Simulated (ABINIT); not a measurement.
## Single-point calculation of NiSi2 (part 2 of 2)

NiSi2 (3 atoms in the cell); Kohn-Sham DFT of a periodic cell, B3LYP, SPMS NC PBE v1.0, spin-polarised (ABINIT 10.8.3); cutoff 816.34 eV, 3×3×3 k-mesh, fermi-dirac of 0.05 eV, collinear spins. The structure derives from an entry of the Crystallography Open Database.

Geometry of the input (Å; fractional positions):
```
0.0000  2.7030  2.7030
2.7030  0.0000  2.7030
2.7030  2.7030  0.0000
Ni 0.0000  0.0000  0.0000
Si 0.7500  0.7500  0.7500
Si 0.2500  0.2500  0.2500
```

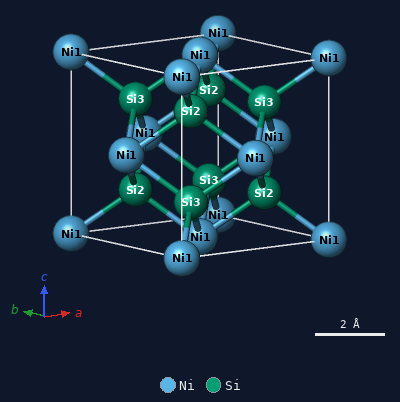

*The input geometry (ball-and-stick view of the cell 4 times as large as that of the calculation, set on its symmetry axes, seen at an oblique angle; atoms are numbered from 1 in the order of the input). An atom can appear more than once, as a periodic image.*

## Log, continued
```
--- !ResultsGS
iteration_state: {dtset: 1, }
comment   : Summary of ground state results
lattice_vectors:
- [  0.0000000,   5.1079297,   5.1079297, ]
- [  5.1079297,   0.0000000,   5.1079297, ]
- [  5.1079297,   5.1079297,   0.0000000, ]
lattice_lengths: [   7.22370,    7.22370,    7.22370, ]
lattice_angles: [ 60.000,  60.000,  60.000, ] # degrees, (23, 13, 12)
lattice_volume:   2.6654144E+02
convergence: {deltae: -3.725E-08, res2:  1.212E-07, residm:  3.667E-06, diffor: null, }
etotal    :  -1.64629187E+02
entropy   :   0.00000000E+00
fermie    :   3.49316730E-01
cartesian_stress_tensor: # hartree/bohr^3
- [ -4.24367565E-04,   0.00000000E+00,   0.00000000E+00, ]
- [  0.00000000E+00,  -4.24367565E-04,   0.00000000E+00, ]
- [  0.00000000E+00,   0.00000000E+00,  -4.24367565E-04, ]
pressure_GPa:   1.2485E+01
xred      :
- [  0.0000E+00,   0.0000E+00,   0.0000E+00, Ni]
- [  7.5000E-01,   7.5000E-01,   7.5000E-01, Si]
- [  2.5000E-01,   2.5000E-01,   2.5000E-01, Si]
cartesian_forces: # hartree/bohr
- [  2.74557299E-30,  -5.49114598E-31,  -1.64734380E-30, ]
- [  1.09822920E-30,   1.09822920E-30,  -3.50324616E-46, ]
- [ -3.84380219E-30,  -5.49114598E-31,   1.64734380E-30, ]
force_length_stats: {min:   1.55313062E-30, max:   4.21782926E-30, mean:   3.00652189E-30, }
...

 Integrated electronic and magnetization densities in atomic spheres:
 ------------------------------------------------------------------------------------------------------------
 Radius=ratsph(iatom), smearing ratsm=  0.0000. Diff(up-dn)=approximate z local magnetic moment.
    Atom    Radius    up_density   dn_density  Total(up+dn)  Diff(up-dn)
    1 Ni   2.00000     8.211437     8.409181     16.620618    -0.197744
    2 Si   2.00000     0.861526     0.883032      1.744557    -0.021506
    3 Si   2.00000     0.861526     0.883032      1.744557    -0.021506
 ------------------------------------------------------------------------------------------------------------
  Sum:                 9.934488    10.175244     20.109733    -0.240756
 Total magnetization (from the atomic spheres):               -0.240756
 Total magnetization (exact up - dn):                         -0.222214

================================================================================

 ----iterations are completed or convergence reached----

 Mean square residual over all n,k,spin=   42.376E-09; max=  36.669E-07
   0.0000  0.0000  0.0000    1  8.12733E-13 kpt; spin; max resid(k); each band:
  1.55E-15 2.53E-14 2.47E-14 2.48E-14 2.20E-15 7.94E-13 7.95E-13 8.12E-13
  3.03E-14 5.99E-14 5.49E-18 8.13E-13 7.97E-13 7.95E-13 3.06E-14 3.22E-14
  3.32E-14 8.12E-16
   0.3333  0.0000  0.0000    1  1.40886E-12 kpt; spin; max resid(k); each band:
  3.09E-15 1.02E-14 1.82E-14 1.51E-14 1.84E-14 2.04E-13 7.38E-13 7.00E-13
  2.47E-13 1.59E-13 4.52E-13 1.95E-13 1.92E-13 2.46E-13 7.25E-13 7.41E-13
  2.82E-13 1.41E-12
   0.3333  0.3333  0.0000    1  7.76252E-13 kpt; spin; max resid(k); each band:
  3.54E-15 1.23E-14 1.24E-14 9.12E-15 1.29E-14 7.70E-13 3.84E-13 3.69E-13
  3.75E-13 4.03E-14 3.73E-13 3.57E-13 3.51E-13 7.76E-13 4.74E-13 2.19E-13
  2.12E-13 4.29E-13
  -0.3333  0.3333  0.0000    1  3.66689E-06 kpt; spin; max resid(k); each band:
  4.19E-15 1.14E-14 1.04E-14 1.17E-14 9.09E-14 7.00E-14 1.65E-13 7.51E-13
  2.51E-13 4.11E-13 2.20E-13 2.41E-13 2.53E-13 8.30E-13 4.12E-13 2.13E-13
  2.15E-13 3.67E-06
   0.0000  0.0000  0.0000    2  8.90777E-13 kpt; spin; max resid(k); each band:
  2.15E-15 3.12E-14 3.06E-14 3.07E-14 2.59E-15 8.72E-13 8.74E-13 8.90E-13
  3.92E-14 2.42E-14 4.67E-19 8.91E-13 8.75E-13 8.73E-13 3.68E-14 3.78E-14
  3.88E-14 1.29E-15
   0.3333  0.0000  0.0000    2  8.00261E-13 kpt; spin; max resid(k); each band:
  3.90E-15 1.30E-14 2.34E-14 1.65E-14 1.94E-14 2.01E-13 7.93E-13 7.45E-13
  2.67E-13 1.68E-13 4.76E-13 2.13E-13 2.10E-13 2.58E-13 7.90E-13 8.00E-13
  2.83E-13 4.30E-13
   0.3333  0.3333  0.0000    2  4.98088E-13 kpt; spin; max resid(k); each band:
  4.34E-15 1.55E-14 1.55E-14 1.22E-14 1.42E-14 4.65E-13 4.23E-13 4.28E-13
  4.21E-13 3.51E-14 3.90E-13 3.81E-13 3.75E-13 4.98E-13 4.88E-13 2.28E-13
  2.32E-13 3.22E-13
  -0.3333  0.3333  0.0000    2  2.43525E-06 kpt; spin; max resid(k); each band:
  5.19E-15 1.42E-14 1.32E-14 1.53E-14 8.18E-14 7.81E-14 1.92E-13 8.19E-13
  2.61E-13 4.51E-13 2.44E-13 2.57E-13 2.65E-13 8.97E-13 4.51E-13 2.21E-13
  2.38E-13 2.44E-06
 reduced coordinates (array xred) for    3 atoms
       0.000000000000      0.000000000000      0.000000000000
       0.750000000000      0.750000000000      0.750000000000
       0.250000000000      0.250000000000      0.250000000000
 rms dE/dt=  1.4842E-29; max dE/dt=  3.3658E-29; dE/dt below (all hartree)
    1       0.000000000000      0.000000000000      0.000000000000
    2      -0.000000000000      0.000000000000      0.000000000000
    3      -0.000000000000      0.000000000000      0.000000000000

 cartesian coordinates (angstrom) at end:
    1      0.00000000000000     0.00000000000000     0.00000000000000
    2      4.05449999727839     4.05449999727839     4.05449999727839
    3      1.35149999909280     1.35149999909280     1.35149999909280

 cartesian forces (hartree/bohr) at end:
    1      0.00000000000000    -0.00000000000000    -0.00000000000000
    2      0.00000000000000     0.00000000000000    -0.00000000000000
    3     -0.00000000000000    -0.00000000000000     0.00000000000000
 frms,max,avg= 1.8485952E-30 3.8438022E-30   0.000E+00  0.000E+00  0.000E+00 h/b

 cartesian forces (eV/Angstrom) at end:
    1      0.00000000000000    -0.00000000000000    -0.00000000000000
    2      0.00000000000000     0.00000000000000    -0.00000000000000
    3     -0.00000000000000    -0.00000000000000     0.00000000000000
 frms,max,avg= 9.5058587E-29 1.9765626E-28   0.000E+00  0.000E+00  0.000E+00 e/A
 length scales=  1.000000000000  1.000000000000  1.000000000000 bohr
              =  0.529177210544  0.529177210544  0.529177210544 angstroms
 Fermi (or HOMO) energy (eV) =   9.50539   Average Vxc (eV)=  -9.33188
 Eigenvalues (   eV  ) for nkpt=   4  k points, SPIN UP:
 kpt#   1, nband= 18, wtk=  0.03704, kpt=  0.0000  0.0000  0.0000 (reduced coord)
 -99.35719  -58.60072  -58.60072  -58.60072   -5.42895    3.57904    3.57904    3.57904
   5.05851    5.05851   10.32619   12.28815   12.28815   12.28815   12.83012   12.83012
  12.83012   15.76547
 kpt#   2, nband= 18, wtk=  0.29630, kpt=  0.3333  0.0000  0.0000 (reduced coord)
 -99.35859  -58.60417  -58.60266  -58.60266   -3.70113    0.88374    3.93747    3.93747
   5.11677    5.11677    5.93268    8.84751    8.84751   12.27965   12.78354   12.78354
  13.91980   17.88104
 kpt#   3, nband= 18, wtk=  0.22222, kpt=  0.3333  0.3333  0.0000 (reduced coord)
 -99.35921  -58.60406  -58.60406  -58.60273   -3.12516    1.88141    3.30802    4.09187
   4.09187    5.35826    6.20683    6.57021    6.57021   10.03847   12.49885   17.83043
  17.83043   17.87595
 kpt#   4, nband= 18, wtk=  0.44444, kpt= -0.3333  0.3333  0.0000 (reduced coord)
 -99.35845  -58.60481  -58.59942  -58.59698   -1.03837   -0.21349    1.97065    4.13454
   4.53203    4.92726    5.71709    5.80373    6.85088   11.04734   14.71553   16.28745
  16.41703   18.87150
 Eigenvalues (   eV  ) for nkpt=   4  k points, SPIN DOWN:
 kpt#   1, nband= 18, wtk=  0.03704, kpt=  0.0000  0.0000  0.0000 (reduced coord)
 -99.60244  -58.94394  -58.94394  -58.94394   -5.46601    3.28252    3.28252    3.28252
   4.93505    4.93505   10.17926   11.94341   11.94341   11.94341   12.87375   12.87375
  12.87375   15.71681
 kpt#   2, nband= 18, wtk=  0.29630, kpt=  0.3333  0.0000  0.0000 (reduced coord)
 -99.59475  -58.93303  -58.93179  -58.93179   -3.71965    0.80783    3.67682    3.67682
   4.95009    4.95009    5.56926    8.78016    8.78016   12.10486   12.61379   12.61379
  13.81941   17.83070
 kpt#   3, nband= 18, wtk=  0.22222, kpt=  0.3333  0.3333  0.0000 (reduced coord)
 -99.59207  -58.92876  -58.92876  -58.92830   -3.16059    1.71639    3.26343    3.87610
   3.87610    5.23372    6.15905    6.36046    6.36046    8.95682   12.47005   17.76141
  17.76141   17.80889
 kpt#   4, nband= 18, wtk=  0.44444, kpt= -0.3333  0.3333  0.0000 (reduced coord)
 -99.59748  -58.93720  -58.93436  -58.93295   -1.08686   -0.28379    1.95740    3.91879
   4.45601    4.51279    5.28886    5.62176    6.80237   10.71956   14.58371   16.23922
  16.32047   18.83217
 Total charge density [el/Bohr^3]
)     Maximum=    2.8094E+00  at reduced coord.    0.0556    0.9444    0.9444
)Next maximum=    2.8094E+00  at reduced coord.    0.9444    0.0556    0.9444
)     Minimum=    1.2158E-03  at reduced coord.    0.2500    0.2500    0.2500
)Next minimum=    1.2158E-03  at reduced coord.    0.7500    0.7500    0.7500
   Integrated=    2.6000E+01
 Spin up density      [el/Bohr^3]
)     Maximum=    1.4049E+00  at reduced coord.    0.0556    0.9444    0.9444
)Next maximum=    1.4049E+00  at reduced coord.    0.9444    0.0556    0.9444
)     Minimum=    5.7512E-04  at reduced coord.    0.2500    0.2500    0.2500
)Next minimum=    5.7512E-04  at reduced coord.    0.7500    0.7500    0.7500
   Integrated=    1.2889E+01
 Spin down density    [el/Bohr^3]
)     Maximum=    1.4045E+00  at reduced coord.    0.0556    0.9444    0.9444
)Next maximum=    1.4045E+00  at reduced coord.    0.9444    0.0556    0.9444
)     Minimum=    6.4072E-04  at reduced coord.    0.2500    0.2500    0.2500
)Next minimum=    6.4072E-04  at reduced coord.    0.7500    0.7500    0.7500
   Integrated=    1.3111E+01
 Magnetization (spin up - spin down) [el/Bohr^3]
)     Maximum=    2.5287E-03  at reduced coord.    0.0000    0.0000    0.0000
)Next maximum=    2.4902E-03  at reduced coord.    0.0278    0.9722    0.9722
)     Minimum=   -5.3474E-02  at reduced coord.    0.0556    0.0556    0.0278
)Next minimum=   -5.3474E-02  at reduced coord.    0.8611    0.0556    0.0278
   Integrated=   -2.2221E-01
 Relative magnetization (=zeta, between -1 and 1)
)     Maximum=    1.2458E-02  at reduced coord.    0.8611    0.8611    0.8889
)Next maximum=    1.2458E-02  at reduced coord.    0.3889    0.8611    0.8889
)     Minimum=   -5.3957E-02  at reduced coord.    0.2500    0.2500    0.2500
)Next minimum=   -5.3957E-02  at reduced coord.    0.7500    0.7500    0.7500

--- !EnergyTerms
iteration_state     : {dtset: 1, }
comment             : Components of total free energy in Hartree
kinetic             :  6.73943978581786E+01
hartree             :  6.17692074050042E+01
xc                  : -1.86148031842939E+01
Ewald energy        : -9.28967319446008E+01
psp_core            :  3.77490820451342E+00
local_psp           : -1.73063793199662E+02
non_local_psp+x     : -1.29923723920969E+01
internal            : -1.64629187252958E+02
'-kT*entropy'       : -2.35268245884821E-07
total_energy        : -1.64629187488226E+02
...

--- !EnergyTermsDC
iteration_state     : {dtset: 1, }
comment             : '"Double-counting" decomposition of free energy'
band_energy         : -1.77203388792534E+01
Ewald energy        : -9.28967319446008E+01
psp_core            :  3.77490820451342E+00
xc_dc               : -5.77869470832485E+01
internal            : -1.64629109702589E+02
'-kT*entropy'       : -2.35268245884821E-07
total_energy_dc     : -1.64629109937858E+02
...

 Cartesian components of stress tensor (hartree/bohr^3)
  sigma(1 1)= -4.24367565E-04  sigma(3 2)=  0.00000000E+00
  sigma(2 2)= -4.24367565E-04  sigma(3 1)=  0.00000000E+00
  sigma(3 3)= -4.24367565E-04  sigma(2 1)=  0.00000000E+00

-Cartesian components of stress tensor (GPa)         [Pressure=  1.2485E+01 GPa]
- sigma(1 1)= -1.24853248E+01  sigma(3 2)=  0.00000000E+00
- sigma(2 2)= -1.24853248E+01  sigma(3 1)=  0.00000000E+00
- sigma(3 3)= -1.24853248E+01  sigma(2 1)=  0.00000000E+00

== END DATASET(S) ==============================================================
================================================================================

 -outvars: echo values of variables after computation  --------
            acell      1.0000000000E+00  1.0000000000E+00  1.0000000000E+00 Bohr
           etotal     -1.6462918749E+02
            fcart      2.7455729921E-30 -5.4911459841E-31 -1.6473437952E-30
                       1.0982291968E-30  1.0982291968E-30 -3.5032461608E-46
                      -3.8438021889E-30 -5.4911459841E-31  1.6473437952E-30
            rprim      0.0000000000E+00  5.1079297149E+00  5.1079297149E+00
                       5.1079297149E+00  0.0000000000E+00  5.1079297149E+00
                       5.1079297149E+00  5.1079297149E+00  0.0000000000E+00
           strten     -4.2436756469E-04 -4.2436756469E-04 -4.2436756469E-04
                       0.0000000000E+00  0.0000000000E+00  0.0000000000E+00
           xangst      0.0000000000E+00  0.0000000000E+00  0.0000000000E+00
                       4.0544999973E+00  4.0544999973E+00  4.0544999973E+00
                       1.3514999991E+00  1.3514999991E+00  1.3514999991E+00
             xred      0.0000000000E+00  0.0000000000E+00  0.0000000000E+00
                       7.5000000000E-01  7.5000000000E-01  7.5000000000E-01
                       2.5000000000E-01  2.5000000000E-01  2.5000000000E-01
 Calculation completed.
```

Launch command: `mpirun --bind-to none -np 4 abinit run.abi > log 2>&1`.
